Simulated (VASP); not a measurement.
Single-point calculation, with input and output: HfN

System: HfN (2 atoms in the cell).
Method: Kohn-Sham DFT of a periodic cell, PBEsol, VASP PAW PBE potentials, recommended, no spin polarisation (VASP 6.6.1).

The structure derives from a Materials Project entry. It belongs to a series of runs on one base structure; here: grid = ENCUT=520 k=10x10x10 ISMEAR=0 SIGMA=0.05 PREC=Accurate EDIFF=1e-05 LREAL=False ADDGRID=False LASPH=True; atoms moved at random by about 0.1 A.

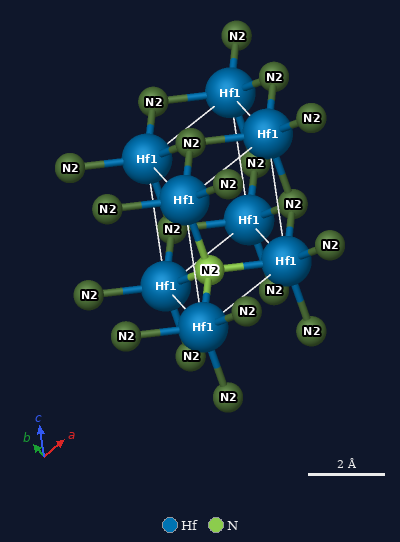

**Figure 1.** The structure as given in the input (ball-and-stick view of the cell of the calculation, seen slightly off an axis; neighbours outside the cell are drawn fainter; atoms are numbered from 1 in the order of the input).

**INCAR**
```
SYSTEM = HfN
PREC = Accurate ; ENCUT = 520
EDIFF = 1E-5 ; ISMEAR = 0
SIGMA = 0.05 ; LREAL = .False.
LASPH = .True. ; NELM = 100
ALGO = Normal ; ISIF = 2
LWAVE = .False. ; LCHARG = .False.
GGA = PS ; ADDGRID = .False.
```

**KPOINTS**
```
Automatic mesh
0
Gamma
  10 10 10
  0 0 0
```

**POSCAR**
```
HfN
1.0
    0.0000000000      2.4548220000      2.4548220000
    2.4548220000      0.0000000000      2.4548220000
    2.4548220000      2.4548220000      0.0000000000
Hf N
1 1
Direct
    0.0013890000     -0.0035870000      0.0084710000
    0.2560200000      0.2829830000      0.2320270000
```

Hardware: 1 thread of Intel Xeon (Granite Rapids), 64 GiB of memory available, shared host.

Launch command:
```bash
cat potpaw_PBE.64/Hf_pv/POTCAR potpaw_PBE.64/N/POTCAR > POTCAR
mpirun -np 1 vasp_std > vasp.out
```

**OSZICAR**
```
N       E                     dE             d eps       ncg     rms          rms(c)
DAV:   1     0.407332827958E+02    0.40733E+02   -0.81604E+03 11096   0.124E+03
DAV:   2    -0.228068679560E+02   -0.63540E+02   -0.60234E+02 15172   0.248E+02
DAV:   3    -0.254940582520E+02   -0.26872E+01   -0.26623E+01 13942   0.444E+01
DAV:   4    -0.255212162880E+02   -0.27158E-01   -0.27106E-01 13654   0.490E+00
DAV:   5    -0.255216838785E+02   -0.46759E-03   -0.46742E-03 14997   0.534E-01    0.553E+01
DAV:   6    -0.223131904523E+02    0.32085E+01   -0.20362E+01 12773   0.303E+01    0.400E+01
DAV:   7    -0.221943034629E+02    0.11889E+00   -0.11068E+00 13137   0.902E+00    0.244E+01
DAV:   8    -0.221766126002E+02    0.17691E-01   -0.92637E-02 13572   0.324E+00    0.528E+00
DAV:   9    -0.221693177607E+02    0.72948E-02   -0.36152E-02 13221   0.143E+00    0.169E+00
DAV:  10    -0.221689304796E+02    0.38728E-03   -0.25105E-03 14239   0.455E-01    0.774E-02
DAV:  11    -0.221689341887E+02   -0.37091E-05   -0.83375E-05 13554   0.104E-01
   1 F= -.22168934E+02 E0= -.22168470E+02  d E =-.929059E-03
```

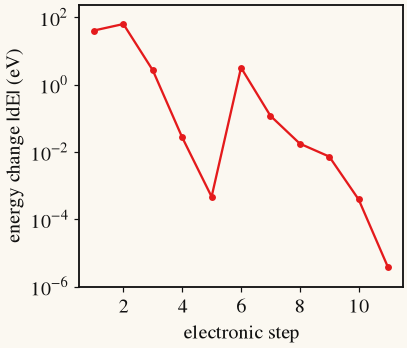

**Figure 2.** Convergence of the self-consistent field: energy change |dE| against the electronic step. It takes 11 electronic steps. The density is held fixed in the first few steps, and dE rises again when its update begins.

**Parts of OUTCAR**
```
SYSTEM = HfN
   PREC = Accurate
   ENCUT = 520
   EDIFF = 1E-5
   ISMEAR = 0
   LREAL = .False.
   LASPH = .True.
   NELM = 100
   ISIF = 2
   GGA = PS

 Found    504 irreducible k-points:

 Following reciprocal coordinates:
            Coordinates               Weight
  0.000000  0.000000  0.000000      1.000000
  0.100000  0.000000  0.000000      2.000000
  0.000000  0.100000  0.000000      2.000000
  0.000000  0.000000  0.100000      2.000000
  0.100000  0.100000  0.100000      2.000000
  0.200000  0.000000  0.000000      2.000000
   k-points           NKPTS =    504   k-points in BZ     NKDIM =    504   number of bands    NBANDS=     11
   number of dos      NEDOS =    301   number of ions     NIONS =      2
   total plane-waves  NPLWV =  21952
   dimension x,y,z NGX =    28 NGY =   28 NGZ =   28
   dimension x,y,z NGXF=    56 NGYF=   56 NGZF=   56
   ions per type =               1   1
   NGX,Y,Z   is equivalent  to a cutoff of  13.41, 13.41, 13.41 a.u.
   NGXF,Y,Z  is equivalent  to a cutoff of  26.82, 26.82, 26.82 a.u.
 SYSTEM =  HfN
   PREC   = accura    normal or accurate (medium, high low for compatibility)
   ISTART =      0    job   : 0-new  1-cont  2-samecut
   ICHARG =      2    charge: 1-file 2-atom 10-const
   ISPIN  =      1    spin polarized calculation?
   LNONCOLLINEAR =      F non collinear calculations
   LSORBIT =      F    spin-orbit coupling
   LASPH  =      T    aspherical Exc in radial PAW
   ENCUT  =  520.0 eV  38.22 Ry    6.18 a.u.   6.45  6.45  6.45*2*pi/ulx,y,z
   NELM   =    100;   NELMIN=  2; NELMDL= -5     # of ELM steps
   EDIFF  = 0.1E-04   stopping-criterion for ELM
   LREAL  =      F    real-space projection
   EDIFFG = 0.1E-03   stopping-criterion for IOM
   NSW    =      0    number of steps for IOM
   IBRION =     -1    ionic relax: 0-MD 1-quasi-New 2-CG
   NFREE  =      0    steps in history (QN), initial steepest desc. (CG)
   ISIF   =      2    stress and relaxation
   ISYM   =      2    0-nonsym 1-usesym 2-fastsym
   POTIM  = 0.5000    time-step for ionic-motion
   TEBEG  =    0.0;   TEEND  =   0.0 temperature during run
   PSTRESS=    0.0 pullay stress
   NELECT =      15.0000    total number of electrons
   NUPDOWN=      -1.0000    fix difference up-down
   EMIN   =  10.00;   EMAX   =-10.00  energy-range for DOS
   EFERMI =   0.00;   METHOD = LEGACY
   ISMEAR =     0;   SIGMA  =   0.05  broadening in eV -4-tet -1-fermi 0-gaus
   EFERMI_NEDOS =   21; number of points for ismear=-14 and -15
   IALGO  =     38    algorithm
   IMIX   =      4    mixing-type and parameters
     AMIX     =   0.40;   BMIX     =  1.00
     AMIX_MAG =   1.60;   BMIX_MAG =  1.00
  volume/ion in A,a.u.               =      14.79        99.83
  Fermi-wavevector in a.u.,A,eV,Ry     =   1.305395  2.466839 23.185087  1.704056
  Thomas-Fermi vector in A             =   2.436267
   LORBIT       =      0    0 simple, 1 ext, 2 COOP (PROOUT), +10 PAW based schemes
   GGA     = PS    functional components
   LHFCALC =     F    Hartree Fock is set to
   AEXX    =    0.0000 exact exchange contribution
   IVDW    =     0    specifies the selected vdW correction
   LEPSILON=     F    determine dielectric tensor
   LRPA    =     F    only Hartree local field effects (RPA)
 non-spin polarized calculation
 Gauss-broadening in eV      SIGMA  =   0.05
  energy-cutoff  :      520.00
  volume of cell :       29.59
 maximum number of plane-waves:       821
 NGX is ok and might be reduce to    28
   NGX = 13   NGY = 13   NGZ = 13

 number of electron      15.0000000 magnetization

 Free energy of the ion-electron system (eV)
  ---------------------------------------------------
  ext. energy  EPLUGINS =         0.00000000
  ---------------------------------------------------
  free energy    TOTEN  =       -22.16893419 eV

  energy without entropy =      -22.16800513  energy(sigma->0) =      -22.16846966

 E-fermi :   5.5325     XC(G=0): -11.3943     alpha+bet :-11.9557

 val. band max:        5.5320183600   @ k =  -0.1000  -0.3000   0.5000
 cond. band min:       5.5337010390   @ k =   0.0000   0.1000   0.1000
 fundamental gap:      0.0016826790
 Fermi energy:         5.5325085594

 k-point     1 :       0.0000    0.0000    0.0000
  band No.  band energies     occupation
      1     -25.4689      2.00000
      2     -25.4455      2.00000
      3     -25.4398      2.00000
      4     -10.5014      2.00000
      5      -0.0001      2.00000
      6       0.1504      2.00000
      7       0.3197      2.00000
      8       4.8438      2.00000
      9       7.7803      0.00000
     10       7.7928      0.00000
     11      11.5582      0.00000

 k-point     2 :       0.1000    0.0000    0.0000
  band No.  band energies     occupation
      1     -25.5034      2.00000
      2     -25.4657      2.00000
      3     -25.4455      2.00000
      4     -10.3792      2.00000
      5      -0.1136      2.00000
      6       0.1492      2.00000
      7       0.3668      2.00000
      8       5.3545      2.00000
      9       7.6246      0.00000
     10       7.6350      0.00000
     11      11.8243      0.00000

 k-point     3 :       0.0000    0.1000    0.0000
  band No.  band energies     occupation
      1     -25.5198      2.00000
      2     -25.4524      2.00000
      3     -25.4460      2.00000
      4     -10.3653      2.00000
      5      -0.1996      2.00000
      6       0.2490      2.00000
      7       0.3970      2.00000
      8       5.3361      2.00000
      9       7.5832      0.00000
     10       7.5897      0.00000
     11      11.8544      0.00000

 k-point     4 :       0.0000    0.0000    0.1000
  band No.  band energies     occupation
      1     -25.4911      2.00000
      2     -25.4706      2.00000
      3     -25.4494      2.00000
      4     -10.3932      2.00000
      5       0.0035      2.00000
      6       0.1212      2.00000
      7       0.2338      2.00000
      8       5.3940      1.99991
      9       7.6591      0.00000
     10       7.6672      0.00000
     11      11.3832      0.00000

 k-point     5 :       0.1000    0.1000    0.1000
  band No.  band energies     occupation
      1     -25.4941      2.00000
      2     -25.4696      2.00000
      3     -25.4488      2.00000
      4     -10.3881      2.00000
      5      -0.0449      2.00000
      6       0.1148      2.00000
      7       0.3059      2.00000
      8       5.3758      1.99999
      9       7.6442      0.00000
     10       7.6596      0.00000
     11      11.5150      0.00000

 k-point     6 :       0.2000    0.0000    0.0000
  band No.  band energies     occupation
      1     -25.6245      2.00000
      2     -25.4853      2.00000
      3     -25.4602      2.00000
      4     -10.0699      2.00000
      5      -0.4262      2.00000
      6       0.3819      2.00000
      7       0.4798      2.00000
      8       6.3980      0.00000
      9       7.4076      0.00000
     10       7.4739      0.00000
     11      11.4809      0.00000

 [... further k-points ...]

------------------------ aborting loop because EDIFF is reached ----------------------------------------

  FORCE on cell =-STRESS in cart. coord.  units (eV):
  Direction    XX          YY          ZZ          XY          YZ          ZX
  --------------------------------------------------------------------------------------
  -------------------------------------------------------------------------------------
  Total       -0.8313111     -0.7979513     -0.8240373     -1.0384558     -0.3844515      0.5937831
  in kB      -45.0177860    -43.2112643    -44.6238930    -56.2352417    -20.8191102     32.1549928
  external PRESSURE =     -44.2843145 kB  Pullay stress =       0.0000000 kB

 VOLUME and BASIS-vectors are now :
 -----------------------------------------------------------------------------
  energy-cutoff  :      520.00
  volume of cell :       29.59
      direct lattice vectors                 reciprocal lattice vectors
     0.000000000  2.454822000  2.454822000    -0.203680756  0.203680756  0.203680756
     2.454822000  0.000000000  2.454822000     0.203680756 -0.203680756  0.203680756
     2.454822000  2.454822000  0.000000000     0.203680756  0.203680756 -0.203680756

 POSITION                                       TOTAL-FORCE (eV/Angst)
 -----------------------------------------------------------------------------------
      2.46681      0.02420      2.44943         0.435650     -0.689656      1.238187
      1.26426      1.19807      1.32316        -0.435650      0.689656     -1.238187
 -----------------------------------------------------------------------------------
    total drift:                                0.000069     -0.000040     -0.000128

  FREE ENERGIE OF THE ION-ELECTRON SYSTEM (eV)
  ---------------------------------------------------
  free  energy   TOTEN  =       -22.1689341887 eV

  energy  without entropy=      -22.1680051299  energy(sigma->0) =      -22.16846966
```

**CONTCAR**
```
HfN
   1.00000000000000
     0.0000000000000000    2.4548220000000001    2.4548220000000001
     2.4548220000000001    0.0000000000000000    2.4548220000000001
     2.4548220000000001    2.4548220000000001    0.0000000000000000
  Hf              N
     1     1
Direct
     0.0013890000000032    0.9964129999999969    0.0084710000000001
     0.2560199999999995    0.2829830000000015    0.2320270000000022

  0.00000000E+00  0.00000000E+00  0.00000000E+00
  0.00000000E+00  0.00000000E+00  0.00000000E+00
```

**Key numbers**

- outcome: converged
- space group (tolerance 0.01 Å): P1 (1)
- electrons treated: 15
- free energy: −22.1689 eV
- Fermi energy: 5.533 eV
- gap on the k-point mesh: none (metallic)
- pressure: −4.43 GPa
- largest force (length of the vector): 1.483 eV/Å
- wall time: 58 s
- peak memory: 0.31 GiB

**Notes**

Settings noted for this run: grid = ENCUT=520 k=10x10x10 ISMEAR=0 SIGMA=0.05 PREC=Accurate EDIFF=1e-05 LREAL=False ADDGRID=False LASPH=True; atoms moved at random by about 0.1 A. The settings depart from the standard set-up of this series, which can bear on the numbers. Spin–orbit coupling is left out, which matters for Hf. The cell holds an odd number of electrons but the run has no spin polarisation.
